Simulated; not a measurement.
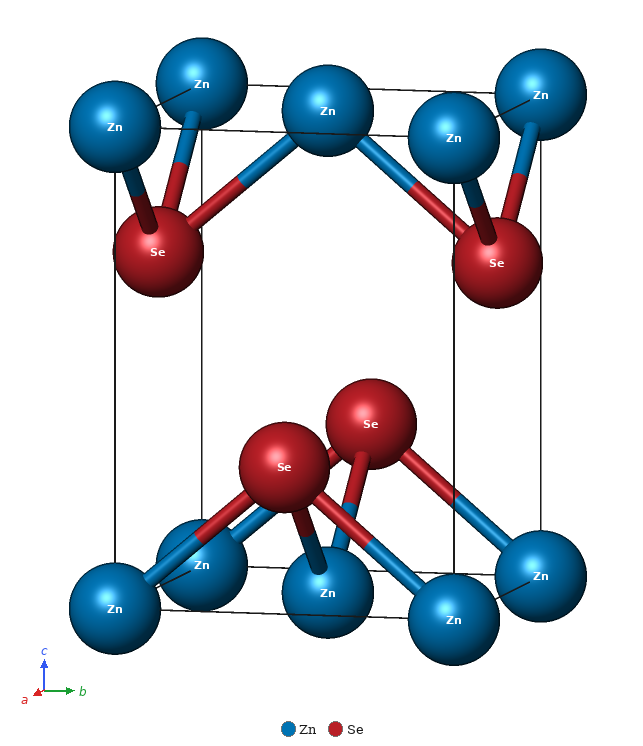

The image is a ball-and-stick drawing of a crystal, viewed slightly off an axis. Thin lines show the conventional unit cell, with boundary atoms drawn in all their periodic places.

ZnSe, space group P4/nmm (No. 129), a = 4.06 Å, b = 4.06 Å, c = 5.64 Å, α = 90.00°, β = 90.00°, γ = 90.00°.

Theory: DFT PBE, scalar-relativistic, plane waves, PAW. Numerical settings: plane-wave cutoff 420 eV, k-points on an 8×8×6 grid, Gaussian smearing of 0.02 eV, no spin polarisation.

> Metal or not?

A semiconductor at this level, with a gap of 0.98 eV on the k-mesh (the true edges may lie between mesh points, so the gap can be somewhat smaller).

> Would the cell expand or shrink if it could?

The computed pressure is -4.5 GPa (stretched: it would shrink). The stress isn't hydrostatic: its largest component is 8.5 GPa in size.

Origin of the cell: a structure listed in the Materials Project. The cell was then strained or its atoms displaced on purpose. It was the input of a calculation with the program.

At this level of theory the cell isn't at rest (stretched, at -4 GPa and forces up to 1.8 eV/Å), so its distances can differ from those at equilibrium, the more so the softer the solid.

The PBE single point behind this (4 atoms in its input) needed 20 s on one thread (processor not recorded). The command was `dft run input.yaml --threads 1 --pin off --max-ram 1331MiB --backend cpu --events-out ev --progress --plain --runs-dir out`. The program was a development build.
